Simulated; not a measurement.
# Band-structure calculation of CdS

The run: band-structure calculation of CdS (2 atoms in the cell). Method and program: DFT, PBE, all-electron LAPW, scalar-relativistic, no spin polarisation.

The structure derives from a Materials Project entry. It belongs to a series of runs on one base structure; here: equal xx and yy strain of +2 %. Figures and captions count atoms from 1; the log counts them from 0 in places.

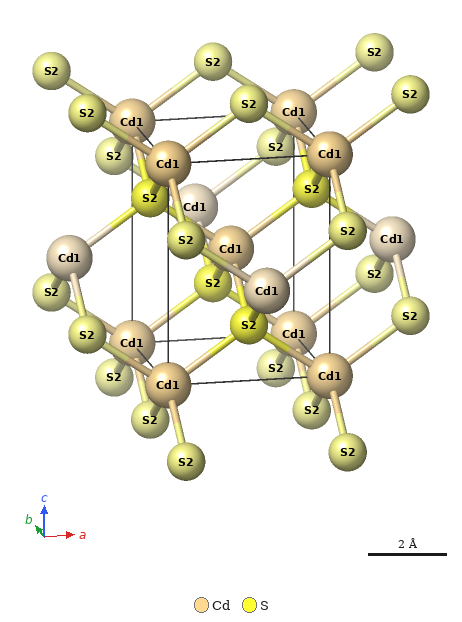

**Figure 1.** The structure (ball-and-stick view of the cell 2 times as large as that of the calculation, set on its symmetry axes, seen slightly off an axis; neighbours outside the cell are drawn fainter; atoms are numbered from 1 in the order of the input). Near neighbours in the crystal (not all of them lie inside the picture): Cd has 4 S at 2.58 Å; S has 4 Cd at 2.58 Å.

## Input file
```yaml
crystal:
  lattice:
    - [0.0, 3.0018125342, 2.9429534649]
    - [3.0018125342, 0.0, 2.9429534649]
    - [3.0018125342, 3.0018125342, 0.0]
  atoms:
    - { symbol: Cd, position: [0.0, 0.0, 0.0] }
    - { symbol: S, position: [0.75, 0.75, 0.75] }
kpoints:
  mp_grid: { grid: [7, 7, 7] }
  band_path:
    path:
      - [0.0, 0.0, 0.0]
      - [0.0, 0.5, 0.5]
      - [0.25, 0.75, 0.5]
      - [0.0, 0.5, 0.0]
      - [0.0, 0.0, 0.0]
      - [0.5, 0.5, 0.0]
      - [0.38005, 0.61995, 0.0]
      - [-0.38005, 0.38005, 0.0]
      - [0.0, 0.0, 0.0]
    npoints: 5
scf:
  occupations: { method: fermi_dirac, width: 0.02 }
hamiltonian:
  xc: pbe
  pseudopotentials: { kind: all_electron, lapw: { basis_error: 0.0005 } }
output:
  forces: true
  stress: true
  eigenvalues: true
```

Machine: 1 thread of Intel Xeon (Sapphire Rapids), 64 GiB of memory available, shared host.

Command:
```bash
dft run input.yaml --threads 1 --pin off --max-ram 3072MiB --backend cpu --events-out ev --progress --plain --runs-dir out
```

## The program's output
```
LAPW: plane waves up to 8.159 Å⁻¹, error target 5.0e-4 eV per atom; small_component_spin mean_spin; S in spheres of 1.126 Å, 14 of its electrons in bands, Dirac shells []; Cd in spheres of 1.457 Å, 20 of its electrons in bands, Dirac shells [] (how accurate: hamiltonian.pseudopotentials.lapw.basis_error, Limitations)
Engine: dft, x86_64-unknown-linux-gnu
Pseudopotentials: kind: all_electron
Pseudopotential: Cd, LAPW, valence charge 20, lapw/all_electron/scalar/gaussian/Cd, Koelling and Harmon's equation, gaussian nucleus
Pseudopotential: S, LAPW, valence charge 14, lapw/all_electron/scalar/gaussian/S, Koelling and Harmon's equation, gaussian nucleus
Functional definition: PBE
  parameter kappa = 0.804
  parameter beta = 0.06672455060314922
  exchange = pbe_x(kappa = kappa, mu = beta*pi^2/3)
  correlation = pbe_c(beta = beta)
Crystal: 2 atoms, lattice volume = 53.037 Å³
Basis set: ecut = 253.61160907168312 eV, 515 PW (Γ), exchange–correlation at level 2
Bands: 21, of which v1, the nominal top of the filled ones, is band 17 counted from 1 (16 counted from 0)
Symmetry: 8 space group operations
Space group: I-4m2 (ITA 119), of the structure as read, at distance tolerance 3.8e-5 Å
k-points: 40 of 343 (time reversal used)
Non-local potential: Cd, projectors of the file, none
Non-local potential: S, projectors of the file, none
Initial density: superposition of atomic densities (chi_scale 0.1, normalization cell, long waves kept (reshape's long-wave potential 0.00 eV rms))
Initial wavefunctions: plane waves of lowest kinetic energy (no species holds an atomic orbital)
Functional: x = pbe(κ = 0.804, μ = 0.2195149727645171), c = pbe(β = 0.06672455060314922)
iter 1 solved again at ethr=4.49e-3 eV; its pass at ethr=1.00e-1 eV (dr2=1.53e0 eV) is discarded
SCF iter   1: F=—  HF=-163099.984530 eV  |F-HF|=—  |Δ(HF+E_count)|=         —  Δρ=3.68e-2  dr2=1.53e0  ethr=4.49e-3  ⟨swp⟩=2.0  Hψ=5736  notcnv=0
preconditioner: auto → none  [insulator: Δε(μ)=1.638 eV  Ē_g=11.686 eV  σ=0.020 eV  W_gap=1.00  n_scr=14 (ndim 8)  ℏωp=21.6 eV  f_vac=0.169  D(μ)=0.00/eV (n_scr^D=0)  ε∞_Penn≈4.4]
iter 2 solved again at ethr=1.97e-4 eV; its pass at ethr=4.49e-3 eV (dr2=6.69e-2 eV) is discarded
SCF iter   2: F=—  HF=-163099.489921 eV  |F-HF|=—  |Δ(HF+E_count)|=   4.95e-1  Δρ=1.17e-2  dr2=6.69e-2  ethr=1.97e-4  ⟨swp⟩=2.0  Hψ=4595  notcnv=0
SCF iter   3: F=—  HF=-163099.424981 eV  |F-HF|=—  |Δ(HF+E_count)|=   6.49e-2  Δρ=5.31e-3  dr2=1.41e-2  ethr=1.97e-4  ⟨swp⟩=3.0  Hψ=2750  notcnv=0
SCF iter   4: F=—  HF=-163099.425143 eV  |F-HF|=—  |Δ(HF+E_count)|=         —  Δρ=1.13e-3  dr2=6.32e-4  ethr=4.15e-5  ⟨swp⟩=2.0  Hψ=2501  notcnv=0
the basis was enlarged: its passes take 171.2 KiB over the memory plan, 1 of 1 planned eigensolver slots
SCF iter   5: F=—  HF=-163099.424680 eV  |F-HF|=—  |Δ(HF+E_count)|=   4.63e-4  Δρ=1.94e-4  dr2=1.56e-5  ethr=1.86e-6  ⟨swp⟩=2.0  Hψ=2343  notcnv=0
SCF iter   6: F=—  HF=-163099.424697 eV  |F-HF|=—  |Δ(HF+E_count)|=   1.75e-5  Δρ=3.67e-5  dr2=5.85e-7  ethr=4.57e-8  ⟨swp⟩=3.0  Hψ=2469  notcnv=0
SCF iter   7: F=-163099.424699 eV  HF=-163099.424699 eV  |F-HF|=9.52e-9  |Δ(HF+E_count)|=   1.52e-6  Δρ=4.87e-6  dr2=1.27e-8  ethr=1.72e-9  ⟨swp⟩=3.0  Hψ=2536  notcnv=0
SCF 1 converged in 7 iterations: F = -163099.424699 eV  dr2 = 1.27e-8
NSCF: frozen V_eff on 41 k-points
SCF converged after 7 iterations
Free energy (F): -163099.424699 eV
Harris-Foulkes:  -163099.424699 eV  (|F-HF|=9.52e-9)
Internal energy: -163099.424699 eV  (E = F + TS)
E sigma→0 (E₀):  -163099.424699 eV
Fermi energy:    7.307115 eV
--- Per-component energies (eV) ---
  E_band       = -1755.029407
  E_kinetic    = 170385.906792
  E_xc         = -4907.527300
  E_electrostatic = -328577.804190  (all electrons and nuclei)
  E_smearing   = -0.000000  (= −TS)
  E_closure    = 0.000000  (closes the sum)
  E_atoms      = -163093.279048  (free atoms, spherical and without spin; not in F)
  Σ components = -163099.424699   (vs F -163099.424699, Δ=0.00e0)
  Basis errors (estimates in eV, not in F): energy 2.2e-4 per atom: plane waves 2.0e-4 (1.2e-4 summed), levels above the bands 9.6e-172, relativity 5.7e-8, radial functions 2.2e-5, core shells 1.3e-7; eigenvalues (radial functions only) 5.6e-7; not estimated: angular momenta, meshes, grids; target (lapw.basis_error) 5.0e-4; muffin-tin radii S 1.126 Å, Cd 1.457 Å
--- Forces (eV/Å), atoms counted from 1 ---
  atom   1  Cd     0.00000000     0.00000000     0.00000000
  atom   2  S     -0.00000000     0.00000000     0.00000000
  max |Σ_I F_I| component: 2.78e-17 eV/Å
--- Stress (GPa, compression-positive) ---
       -1.081020       0.000000       0.000000
        0.000000      -1.081020       0.000000
        0.000000       0.000000      -0.687940
  P = ⅓ Tr σ = -0.9500 GPa (-9.500 kbar)
--- Band table (eV; the first three rows and the last of 40) ---
  k-point 0: bands = ["-197.5752", "-142.3533", "-142.3533", "-142.3499", "-94.4118", "-55.4844", "-55.4797", "-55.4797", "-5.1897", "-0.7242", "-0.7242", "-0.7142", "-0.3304", "-0.3243", "6.7703", "6.7703", "6.8248", "7.7869", "13.3249", "13.3251", "13.3251"]
  k-point 1: bands = ["-197.5752", "-142.3533", "-142.3533", "-142.3499", "-94.4118", "-55.4845", "-55.4797", "-55.4797", "-5.1206", "-0.7005", "-0.6940", "-0.6533", "-0.3302", "-0.3257", "5.6144", "6.6306", "6.6746", "8.7616", "12.9953", "13.5418", "13.5645"]
  k-point 2: bands = ["-197.5752", "-142.3533", "-142.3533", "-142.3499", "-94.4118", "-55.4845", "-55.4798", "-55.4797", "-4.9647", "-0.6548", "-0.6464", "-0.4216", "-0.3196", "-0.3193", "4.0874", "6.3398", "6.3993", "9.5411", "13.1058", "13.7812", "13.8806"]
  k-point 39: bands = ["-197.5752", "-142.3533", "-142.3533", "-142.3499", "-94.4118", "-55.4848", "-55.4799", "-55.4798", "-4.7054", "-0.5347", "-0.4504", "-0.4328", "-0.2670", "0.1283", "3.2109", "4.8055", "5.1928", "10.7046", "11.3251", "15.5571", "16.3862"]
```

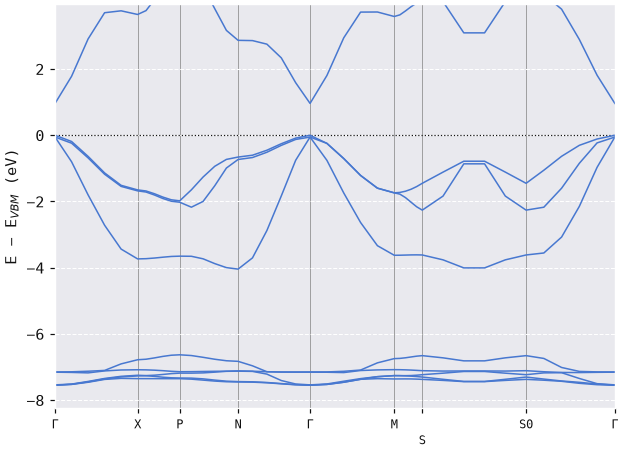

**Figure 2.** Band structure along Γ–X–P–N–Γ–M–S–S0–Γ, with energies from the valence-band top. There is a gap of 0.96 eV on this path, direct, at Γ.

## Key numbers

| quantity | value |
| --- | --- |
| outcome | converged |
| space group (tolerance 0.01 Å) | I-4m2 (119) |
| electrons in bands | 34 |
| free energy | −163099.4247 eV |
| Fermi energy | 7.307 eV |
| gap on the k-point mesh | 0.96 eV |
| pressure | −0.95 GPa |
| largest force (length of the vector) | under 0.001 eV/Å |
| wall time | 20 s |
| peak memory | 0.34 GiB |
